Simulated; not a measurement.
## ZrS₃: a failed or faulty run and its cure

System: ZrS₃ (P2₁/m, 8 atoms in the cell).
Method of run A: DFT PBE, scalar-relativistic, plane waves, PAW, no spin polarisation.

The structure derives from a Materials Project entry. The run did not end well. Text and figures count atoms from 1; the logs count them from 0 in places.

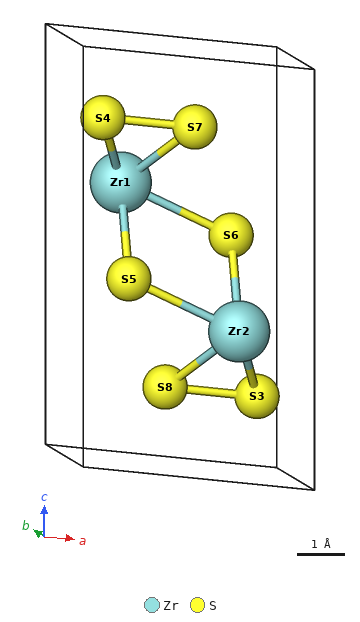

Fig. 1: The structure (ball-and-stick view of the cell of the calculation, seen slightly off an axis; atoms are numbered from 1 in the order of the input). An atom can appear more than once, as a periodic image.

## The input, run A
```yaml
crystal:
  lattice:
    - [5.1784842734, 0.0, 0.0]
    - [0.0, 3.65162466, 0.0]
    - [-1.1882176588, 0.0, 9.120816197]
  atoms:
    - { symbol: Zr, position: [0.28475845, 0.75, 0.65178673] }
    - { symbol: Zr, position: [0.71524155, 0.25, 0.34821327] }
    - { symbol: S, position: [0.87426438, 0.75, 0.17590559] }
    - { symbol: S, position: [0.12573562, 0.25, 0.82409441] }
    - { symbol: S, position: [0.23786358, 0.25, 0.44720625] }
    - { symbol: S, position: [0.76213642, 0.75, 0.55279375] }
    - { symbol: S, position: [0.52338434, 0.25, 0.82381262] }
    - { symbol: S, position: [0.47661566, 0.75, 0.17618738] }
basis:
  ecutwfc: 420
kpoints:
  mp_grid: { grid: [6, 8, 4] }
hamiltonian:
  xc: pbe
scf:
  occupations: { method: gaussian, width: 0.02 }
  max_iter: 2
  convergence: { accept_max_iter: true }
  initial_density: { chi_scale: 0, normalization: atom }
output:
  forces: true
  stress: true
  eigenvalues: true
```

Command:
```bash
dft run input.yaml --threads 2 --pin off --max-ram 5120MiB --backend cpu --events-out ev --progress --plain --runs-dir out
```

Hardware: 2 threads of AMD EPYC (Zen 3), 189 GiB of memory available, shared host.

## Output, shortened to warnings, some set-up lines, iterations and results (run A)
```
Warning: output.stress: scf.convergence.accept_max_iter lets an SCF close with its threshold on dr2 unmet. What such a close leaves in the stress no threshold then bounds, and a free energy that looks settled does not show it. To mend it, remove scf.convergence.accept_max_iter
Basis set: ecut = 420 eV, 3389 PW (Γ), exchange–correlation on 72×50×128 points (8 copies of the dense FFT grid, shifted against one another)
Symmetry: 4 space group operations
k-points: 70 of 192
Initial density: superposition of atomic densities (neutral atoms: chi_scale 0, normalization atom)
[...]
SCF iter   1: F=—  HF=-13791.232905 eV  |F-HF|=—  |Δ(HF+E_count)|=         —  Δρ=4.44e-2  dr2=5.01e0  ethr=3.10e-3  ⟨swp⟩=5.5  Hψ=27322  notcnv=0
SCF iter   2: F=-13789.514603 eV  HF=-13790.058294 eV  |F-HF|=5.44e-1  |Δ(HF+E_count)|=    1.17e0  Δρ=2.09e-2  dr2=1.00e0  ethr=3.10e-3  ⟨swp⟩=6.3  Hψ=19817  notcnv=0
SCF 1 stopped at its iteration budget after 2 iterations (unconverged): F = -13789.514603 eV  dr2 = 1.00e0
SCF stopped at the declared iteration budget after 2 iterations (unconverged)
Free energy (F): -13789.514603 eV
Harris-Foulkes:  -13790.058294 eV  (|F-HF|=5.44e-1)
Internal energy: -13789.514603 eV  (E = F + TS)
E sigma→0 (E₀):  -13789.514603 eV
Fermi energy:    7.297569 eV
--- Per-component energies (eV) ---
  E_band       = -335.321262
  E_kinetic    = 1311.702431
  E_local      = -3182.419587  (includes V_loc(G=0)·N_el)
  E_nonlocal   = 328.085203
  E_hartree    = 1168.614450
  E_xc         = -909.893770
  E_vxc        = -911.412685  (∫ρ·V_xc dr)
  E_paw        = -9508.082368  (= ΣΔE_a)
  E_vpaw       = -188.383598  (= ΣTr[D̂ρ^β])
  E_aug_tail   = 0.000058  (compensation charges beyond the density's cutoff)
  E_ewald      = -2997.521021
  E_smearing   = -0.000000  (= −TS)
  E_closure    = 0.000000  (closes the sum)
  Σ components = -13789.514603   (vs F -13789.514603, Δ=0.00e0)
--- Forces (eV/Å), atoms counted from 1 ---
  atom   1  Zr    -0.00365993     0.00000000     0.20713618
  atom   2  Zr     0.00365993     0.00000000    -0.20713618
  atom   3  S      0.27927813     0.00000000     0.15254636
  atom   4  S     -0.27927813     0.00000000    -0.15254636
  atom   5  S      0.00025845     0.00000000    -0.03012730
  atom   6  S     -0.00025845     0.00000000     0.03012730
  atom   7  S      0.27476691     0.00000000    -0.16550954
  atom   8  S     -0.27476691     0.00000000     0.16550954
  max |Σ_I F_I| component: 0.00e0 eV/Å
--- Stress (GPa, compression-positive) ---
        2.405228       0.000000       0.044101
        0.000000      -0.356871       0.000000
        0.044105       0.000000      -0.063078
  P = ⅓ Tr σ = 0.6618 GPa (6.618 kbar)
settings of this run that can trade accuracy for cost: scf.convergence.accept_max_iter: true. Do not mix this run's numbers with those of runs without the same settings; the input reference describes each key
```

What went wrong, and how is the input to be mended?

The run did not converge. Its last values aren't those of a finished run.

A run of the same system that converges differs from this input as follows (lines with − go, lines with + come):
```diff
-  max_iter: 2
-  convergence: { accept_max_iter: true }
-  initial_density: { chi_scale: 0, normalization: atom }
+  populations: true
```

## Output, shortened to warnings, some set-up lines, iterations and results (run B)
```
Basis set: ecut = 420 eV, 3389 PW (Γ), exchange–correlation on 72×50×128 points (8 copies of the dense FFT grid, shifted against one another)
Symmetry: 4 space group operations
k-points: 70 of 192
Initial density: superposition of atomic densities (neutral atoms: chi_scale 0, normalization atom), corrected by the library's trained network
[...]
SCF iter   1: F=—  HF=-13789.876811 eV  |F-HF|=—  |Δ(HF+E_count)|=         —  Δρ=4.64e-3  dr2=8.90e-2  ethr=1.77e-3  ⟨swp⟩=6.3  Hψ=11614  notcnv=0
SCF iter   2: F=—  HF=-13789.867845 eV  |F-HF|=—  |Δ(HF+E_count)|=   8.97e-3  Δρ=2.26e-3  dr2=1.02e-2  ethr=1.48e-4  ⟨swp⟩=2.1  Hψ=3606  notcnv=0  defer=179
SCF iter   3: F=—  HF=-13789.869578 eV  |F-HF|=—  |Δ(HF+E_count)|=   1.73e-3  Δρ=9.01e-4  dr2=1.71e-3  ethr=1.69e-5  ⟨swp⟩=2.5  Hψ=4284  notcnv=0  defer=179
SCF iter   4: F=—  HF=-13789.870046 eV  |F-HF|=—  |Δ(HF+E_count)|=   4.69e-4  Δρ=1.99e-4  dr2=1.19e-4  ethr=2.86e-6  ⟨swp⟩=2.1  Hψ=3636  notcnv=0  defer=179
SCF iter   5: F=—  HF=-13789.870081 eV  |F-HF|=—  |Δ(HF+E_count)|=   3.49e-5  Δρ=7.74e-5  dr2=1.26e-5  ethr=1.98e-7  ⟨swp⟩=2.0  Hψ=3622  notcnv=0  defer=179
SCF iter   6: F=—  HF=-13789.869929 eV  |F-HF|=—  |Δ(HF+E_count)|=   1.52e-4  Δρ=1.94e-5  dr2=9.32e-7  ethr=2.09e-8  ⟨swp⟩=2.0  Hψ=3881  notcnv=0  defer=179
SCF iter   7: F=-13789.869930 eV  HF=-13789.869930 eV  |F-HF|=7.28e-8  |Δ(HF+E_count)|=   1.22e-6  Δρ=4.70e-6  dr2=6.31e-8  ethr=1.67e-10  ⟨swp⟩=10.3  Hψ=13125  notcnv=0
SCF 1 converged in 7 iterations: F = -13789.869930 eV  dr2 = 6.31e-8
SCF converged after 7 iterations
Free energy (F): -13789.869930 eV
Harris-Foulkes:  -13789.869930 eV  (|F-HF|=7.28e-8)
Internal energy: -13789.869930 eV  (E = F + TS)
E sigma→0 (E₀):  -13789.869930 eV
Fermi energy:    7.537743 eV
--- Per-component energies (eV) ---
  E_band       = -324.453073
  E_kinetic    = 1308.630113
  E_local      = -3161.138352  (includes V_loc(G=0)·N_el)
  E_nonlocal   = 327.807762
  E_hartree    = 1149.270538
  E_xc         = -908.467893
  E_vxc        = -909.657771  (∫ρ·V_xc dr)
  E_paw        = -9508.451134  (= ΣΔE_a)
  E_vpaw       = -188.630971  (= ΣTr[D̂ρ^β])
  E_aug_tail   = 0.000058  (compensation charges beyond the density's cutoff)
  E_ewald      = -2997.521021
  E_smearing   = -0.000000  (= −TS)
  E_closure    = 0.000000  (closes the sum)
  Σ components = -13789.869930   (vs F -13789.869930, Δ=0.00e0)
--- Forces (eV/Å), atoms counted from 1 ---
  atom   1  Zr    -0.00256343     0.00000000    -0.05191827
  atom   2  Zr     0.00256343     0.00000000     0.05191827
  atom   3  S      0.36621193     0.00000000     0.01567967
  atom   4  S     -0.36621193     0.00000000    -0.01567967
  atom   5  S      0.00032742     0.00000000    -0.06693275
  atom   6  S     -0.00032742     0.00000000     0.06693275
  atom   7  S      0.36408308     0.00000000    -0.02773050
  atom   8  S     -0.36408308     0.00000000     0.02773050
  max |Σ_I F_I| component: 1.39e-17 eV/Å
--- Stress (GPa, compression-positive) ---
        1.689032       0.000000       0.032809
        0.000000       0.386903       0.000000
        0.032809       0.000000       0.842285
  P = ⅓ Tr σ = 0.9727 GPa (9.727 kbar)
--- Löwdin populations: 8 sites ---
  site symbol       q [e]
     0     Zr     11.2856
     1     Zr     11.2856
     2      S      6.0654
     3      S      6.0654
     4      S      6.3624
     5      S      6.3624
     6      S      6.0709
     7      S      6.0709
  spilling = 0.007192 (of n_electrons = 60.000000)
```

## The two runs side by side

| quantity | run A | run B |
| --- | --- | --- |
| outcome | not converged | converged |
| free energy per atom (eV) | – | −1723.7337 |
| gap on the mesh (eV) | – | 1.15 |
| pressure (GPa) | – | 0.97 |
| volume per atom (Å³) | – | 21.56 |
| largest force (eV/Å) | – | 0.367 |
| SCF iterations | – | 7 |
| irreducible k-points | – | 70 |
| plane waves at Γ | – | 3389 |
| wall time (shared host) | 32 s | 27 s |
